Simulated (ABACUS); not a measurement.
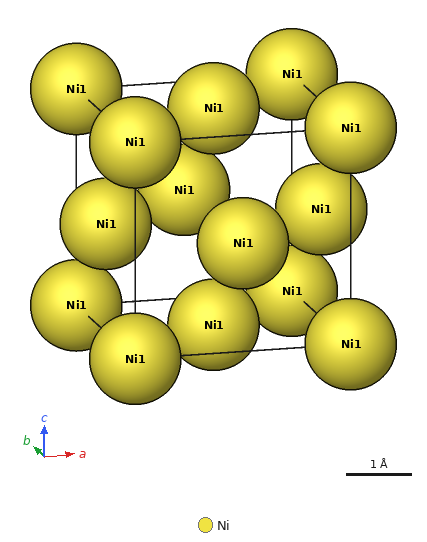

Figure 1. The structure as given in the input (spheres-only view of the cell 4 times as large as that of the calculation, set on its symmetry axes, seen slightly off an axis; atoms are numbered from 1 in the order of the input).

# Ni: geometry relaxation (part 1 of 3)

The run: geometry relaxation of Ni (Fm-3m, 1 atom in the cell). Method and program: Kohn-Sham DFT of a periodic cell, PBEsol, PseudoDojo NC SR 0.4.1 PBEsol standard, spin-polarised (ABACUS 3.10.1).

The structure derives from a Materials Project entry.

**Log**
```
ABACUS v3.10.1

               Atomic-orbital Based Ab-initio Computation at UStc

 ------------------------------------------------------------------------------------

 READING GENERAL INFORMATION
                           global_out_dir = OUT.Ni/
                           global_in_card = INPUT
                               pseudo_dir = ./
                              orbital_dir = ./
                                    DSIZE = 4
                                    GSIZE = 1

 READING UNITCELL INFORMATION
                                    ntype = 1
                  lattice constant (Bohr) = 1.88973
              lattice constant (Angstrom) = 1

 READING ATOM TYPE 1
                               atom label = Ni
                      L=0, number of zeta = 3
                      L=1, number of zeta = 2
                      L=2, number of zeta = 2
                      L=3, number of zeta = 1
             number of atom for this type = 1
               magnetization of element 1 = 1

                        TOTAL ATOM NUMBER = 1
DIRECT COORDINATES
    atom                   x                   y                   z     mag                  vx                  vy                  vz
taud_Ni1            0.0000000000        0.0000000000        0.0000000000  1.0000        0.0000000000        0.0000000000        0.0000000000

                          Volume (Bohr^3) = 70.8037
                             Volume (A^3) = 10.492

 Lattice vectors: (Cartesian coordinate: in unit of a_0)
                   +0            +1.73757            +1.73757
             +1.73757                  +0            +1.73757
             +1.73757            +1.73757                  +0
 Reciprocal vectors: (Cartesian coordinate: in unit of 2 pi/a_0)
            -0.287758           +0.287758           +0.287758
            +0.287758           -0.287758           +0.287758
            +0.287758           +0.287758           -0.287758
 The esolver type has been set to : ksdft_lcao

                PAO radial cut off (Bohr) = 7

 Read in pseudopotential file is Ni.upf
                     pseudopotential type = NC
          exchange-correlation functional = PBESOL
                 nonlocal core correction = 1
                        valence electrons = 18
                                     lmax = 2
                           number of zeta = 4
                     number of projectors = 6
                           L of projector = 0
                           L of projector = 0
                           L of projector = 1
                           L of projector = 1
                           L of projector = 2
                           L of projector = 2
     initial pseudo atomic orbital number = 10
 The readin total magnetization is 1

 SETUP THE ELECTRONS NUMBER
            electron number of element Ni = 18
      total electron number of element Ni = 18
            AUTOSET number of electrons:  = 18
                           occupied bands = 9
                                   NLOCAL = 26
                                   NBANDS = 14
                                   NBANDS = 14
                                   NLOCAL = 26

%%%%%%%%%%%%%%%%%%%%%%%%%%%%%%%%%%%%%%%%%%%%%%%%%%%%%%%%%%%%%%%%%%%%%%%%%%%%%%%%%%%%%%%%%%%%%%%%%%%%%%%%%%
 Warning: the number of valence electrons in pseudopotential > 10 for Ni: [Ar] 3d8 4s2
 Pseudopotentials with additional electrons can yield (more) accurate outcomes, but may be less efficient.
 If you're confident that your chosen pseudopotential is appropriate, you can safely ignore this warning.
%%%%%%%%%%%%%%%%%%%%%%%%%%%%%%%%%%%%%%%%%%%%%%%%%%%%%%%%%%%%%%%%%%%%%%%%%%%%%%%%%%%%%%%%%%%%%%%%%%%%%%%%%%

 SETUP THE PLANE WAVE BASIS
 energy cutoff for charge/potential (unit:Ry) = 400
            fft grid for charge/potential = [ 30, 30, 30 ]
                        fft grid division = [ 2, 2, 2 ]
        big fft grid for charge/potential = [ 15, 15, 15 ]
                                     nbxx = 900
                                     nrxx = 7200

 SETUP PLANE WAVES FOR CHARGE/POTENTIAL
                    number of plane waves = 9577
                         number of sticks = 595

 PARALLEL PW FOR CHARGE/POTENTIAL
     PROC   COLUMNS(POT)             PW
        1            148           2394
        2            148           2394
        3            150           2395
        4            149           2394
 --------------- sum -------------------
        4            595           9577
                            number of |g| = 148
                                  max |g| = 36.1028
                                  min |g| = 0

----------- Double Check Mixing Parameters Begin ------------
mixing_type: broyden
mixing_beta: 0.4
mixing_gg0: 1
mixing_gg0_min: 0.1
mixing_beta_mag: 1.6
mixing_gg0_mag: 0
mixing_ndim: 8
----------- Double Check Mixing Parameters End ------------

 LATTICE VECTORS: (CARTESIAN COORDINATE: IN UNIT OF A0)
                   +0            +1.73757            +1.73757
             +1.73757                  +0            +1.73757
             +1.73757            +1.73757                  +0
                       right hand lattice = 1
                                   NORM_A = 2.4573
                                   NORM_B = 2.4573
                                   NORM_C = 2.4573
                           ALPHA (DEGREE) = 60
                           BETA  (DEGREE) = 60
                           GAMMA (DEGREE) = 60

 The lattice vectors have been changed (STRU_SIMPLE.cif)

(for optimal symmetric configuration:)
                             BRAVAIS TYPE = 3
                     BRAVAIS LATTICE NAME = 03. Cubic F (face-centered)
                                    ibrav = 3
                                    IBRAV = 3
                                  BRAVAIS = FACE CENTERED CUBIC
                       LATTICE CONSTANT A = 3.47515
Original cell was already a primitive cell.
                        ROTATION MATRICES = 48
              PURE POINT GROUP OPERATIONS = 48
                   SPACE GROUP OPERATIONS = 48
                              POINT GROUP = O_h
               POINT GROUP IN SPACE GROUP = O_h

 SETUP K-POINTS
                                    nspin = 2
                   Input type of k points = Monkhorst-Pack(Gamma)
                                   nkstot = 1728
                       right hand lattice = 1
(for reciprocal lattice: )
                             BRAVAIS TYPE = 2
                     BRAVAIS LATTICE NAME = 02. Cubic I (body-centered)
                                    ibrav = 2
                       right hand lattice = 1
(for k-lattice: )
                             BRAVAIS TYPE = 2
                     BRAVAIS LATTICE NAME = 02. Cubic I (body-centered)
                                    ibrav = 2
                       right hand lattice = 1
                        ROTATION MATRICES = 48
                               nkstot_ibz = 72
K-POINTS REDUCTION ACCORDING TO SYMMETRY
     IBZ    DIRECT_X    DIRECT_Y    DIRECT_Z  WEIGHT  ibz2bz
       1  0.00000000  0.00000000  0.00000000  0.0006       0
       2  0.08333333  0.08333333  0.08333333  0.0046       1
       3  0.16666667  0.16666667  0.16666667  0.0046       2
       4  0.25000000  0.25000000  0.25000000  0.0046       3
       5  0.33333333  0.33333333  0.33333333  0.0046       4
       6  0.41666667  0.41666667  0.41666667  0.0046       5
       7  0.50000000  0.50000000  0.50000000  0.0023       6
       8  0.08333333  0.08333333  0.00000000  0.0035      13
       9  0.16666667  0.16666667  0.08333333  0.0139      14
      10  0.25000000  0.25000000  0.16666667  0.0139      15
      11  0.33333333  0.33333333  0.25000000  0.0139      16
      12  0.41666667  0.41666667  0.33333333  0.0139      17
      13  0.50000000  0.50000000  0.41666667  0.0139      18
      14  0.50000000  0.41666667  0.41666667  0.0139      19
      15  0.41666667  0.33333333  0.33333333  0.0139      20
      16  0.33333333  0.25000000  0.25000000  0.0139      21
      17  0.25000000  0.16666667  0.16666667  0.0139      22
      18  0.16666667  0.08333333  0.08333333  0.0069      23
      19  0.16666667  0.16666667  0.00000000  0.0035      26
      20  0.25000000  0.25000000  0.08333333  0.0139      27
      21  0.33333333  0.33333333  0.16666667  0.0139      28
      22  0.41666667  0.41666667  0.25000000  0.0139      29
      23  0.50000000  0.50000000  0.33333333  0.0139      30
      24 -0.41666667  0.41666667  0.41666667  0.0139      31
      25  0.50000000  0.33333333  0.33333333  0.0139      32
      26  0.41666667  0.25000000  0.25000000  0.0139      33
      27  0.33333333  0.16666667  0.16666667  0.0069      34
      28  0.25000000  0.25000000  0.00000000  0.0035      39
      29  0.33333333  0.33333333  0.08333333  0.0139      40
      30  0.41666667  0.41666667  0.16666667  0.0139      41
[... 42 further k points ...]

                               nkstot now = 72
[... K-POINTS DIRECT COORDINATES: 72 rows ...]

           k-point number in this process = 72
       minimum distributed K point number = 72
[... stars of the k points ...]
                             nks(nspin=2) = 144
                          nkstot(nspin=2) = 144

[... K-POINTS CARTESIAN COORDINATES: 144 rows ...]

[... K-POINTS DIRECT COORDINATES: 144 rows ...]

 SETUP PLANE WAVES FOR WAVE FUNCTIONS
     energy cutoff for wavefunc (unit:Ry) = 100
              fft grid for wave functions = [ 30, 30, 30 ]
                    number of plane waves = 1807
                         number of sticks = 199

 PARALLEL PW FOR WAVE FUNCTIONS
     PROC   COLUMNS(POT)             PW
        1             50            453
        2             49            451
        3             50            451
        4             50            452
 --------------- sum -------------------
        4            199           1807

 SET NONLOCAL PSEUDOPOTENTIAL PROJECTORS
 max number of nonlocal projetors among all species is 6

 -------------------------------------------
 STEP OF RELAXATION : 1
 -------------------------------------------

 SETUP SEARCHING RADIUS FOR PROGRAM TO SEARCH ADJACENT ATOMS
                  longest orb rcut (Bohr) = 7
   longest nonlocal projector rcut (Bohr) = 1.7
                     search radius (Bohr) = 17.4
              searching radius is (Bohr)) = 17.4
         searching radius unit is (Bohr)) = 1.89
                         PeriodicBoundary = 1
                        Radius(unit:lat0) = 9.21
                                   glayer = [ 6, 6, 6 ]
                             glayer_minus = [ 5, 5, 5 ]

Find the coordinate range of the input atom(unit:lat0).
                                  min_tau = [ -17.4, -17.4, -17.4 ]
                                  max_tau = [ 17.4, 17.4, 17.4 ]
                                BoxNumber = [ 11, 11, 11 ]

 SETUP EXTENDED REAL SPACE GRID FOR GRID INTEGRATION
                          real space grid = [ 30, 30, 30 ]
                 big cell numbers in grid = [ 15, 15, 15 ]
             meshcell numbers in big cell = [ 2, 2, 2 ]
                        extended fft grid = [ 28, 28, 28 ]
                dimension of extened grid = [ 72, 72, 72 ]
                            UnitCellTotal = 125
              Atom number in sub-FFT-grid = 1
    Local orbitals number in sub-FFT-grid = 26
                                ParaV.nnr = 42081
                                 init_chg = atomic

 LCAO ALGORITHM --------------- ION=   1  ELEC=   1--------------------------------
          total magnetism (Bohr mag/cell) = 0.713115
       absolute magnetism (Bohr mag/cell) = 0.753321
                        nelec for spin up = 9.35656
                      nelec for spin down = 8.64344

 Density error is 0.0207932203278
----------------------------------------------------------
     Energy           Rydberg                 eV
----------------------------------------------------------
 E_KohnSham     -335.2982854717      -4561.9672120457
 E_Harris       -335.4283246604      -4563.7364859757
 E_Fermi        1.4211283281         19.3354428514
----------------------------------------------------------

 LCAO ALGORITHM --------------- ION=   1  ELEC=   2--------------------------------
          total magnetism (Bohr mag/cell) = 0.645295
       absolute magnetism (Bohr mag/cell) = 0.74539
                        nelec for spin up = 9.32265
                      nelec for spin down = 8.67735

 Density error is 0.0105825966671
----------------------------------------------------------
     Energy           Rydberg                 eV
----------------------------------------------------------
 E_KohnSham     -335.2992372286      -4561.9801613621
 E_Harris       -335.2085526987      -4560.7463350362
 E_Fermi        1.4139261593         19.2374523172
----------------------------------------------------------

 LCAO ALGORITHM --------------- ION=   1  ELEC=   3--------------------------------
          total magnetism (Bohr mag/cell) = 0.667385
       absolute magnetism (Bohr mag/cell) = 0.751841
                        nelec for spin up = 9.33369
                      nelec for spin down = 8.66631

 Density error is 0.00463977102337
----------------------------------------------------------
     Energy           Rydberg                 eV
----------------------------------------------------------
 E_KohnSham     -335.2991772491      -4561.9793452999
 E_Harris       -335.3016358907      -4562.0127968342
 E_Fermi        1.4161855318         19.2681926583
----------------------------------------------------------

 LCAO ALGORITHM --------------- ION=   1  ELEC=   4--------------------------------
          total magnetism (Bohr mag/cell) = 0.682392
       absolute magnetism (Bohr mag/cell) = 0.763491
                        nelec for spin up = 9.3412
                      nelec for spin down = 8.6588

 Density error is 0.00131327948541
----------------------------------------------------------
     Energy           Rydberg                 eV
----------------------------------------------------------
 E_KohnSham     -335.2992110051      -4561.9798045731
 E_Harris       -335.3091952771      -4562.1156475630
 E_Fermi        1.4177108819         19.2889461106
```
